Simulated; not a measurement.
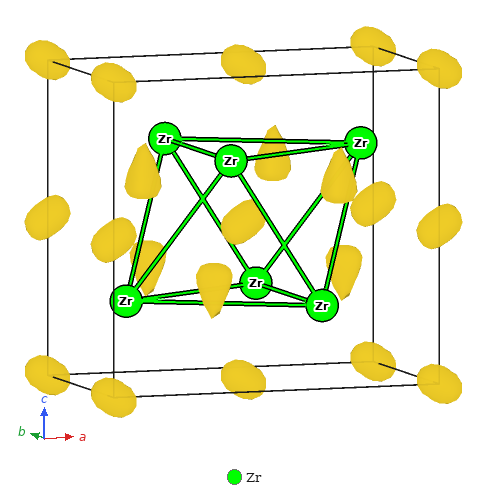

Figure 1: Zr. Isosurface of the electron localisation function at 0.65 (yellow), seen slightly off an axis. Core shells and regions of very low density are left out. Sticks mark near contacts.

Space group C2/m; changed on purpose from its base cell (atom 1 (Zr) moved by (+0.300, -0.150) A along y and z); not relaxed (largest force 0.7 eV/Å); computed pressure about −3 GPa in this cell.

Computed with DFT PBEsol, scalar-relativistic, plane waves, PAW.

In a PAW calculation such maps are meaningful between the atoms, not at the nuclei.

**Where are the electrons localised?**

The surface consists of eight pockets between the atoms, centred on no nucleus (multi-centre or interstitial), counted in one cell of 4 atoms. Any copies at cell faces, edges or corners count once. There are no localised bonds or lone pairs at this value. Profiles from the grid: Zr–Zr (2.89 Å): the ELF is about 0.15 at the midpoint: no shared electron pair shows on this line. Zr–Zr (3.14 Å): the ELF is about 0.20 at the midpoint: no shared electron pair shows on this line.

Cost: the PBEsol single point behind this (2 atoms in its input) needed 19 s on one thread of Intel Xeon 6975P-C (Granite Rapids), with a peak memory of 0.8 GiB. Command: `dft run input.yaml --threads 1 --pin off --max-ram 2560MiB --backend cpu --events-out ev --progress --plain --runs-dir out`. The host was shared, and the program was a development build.
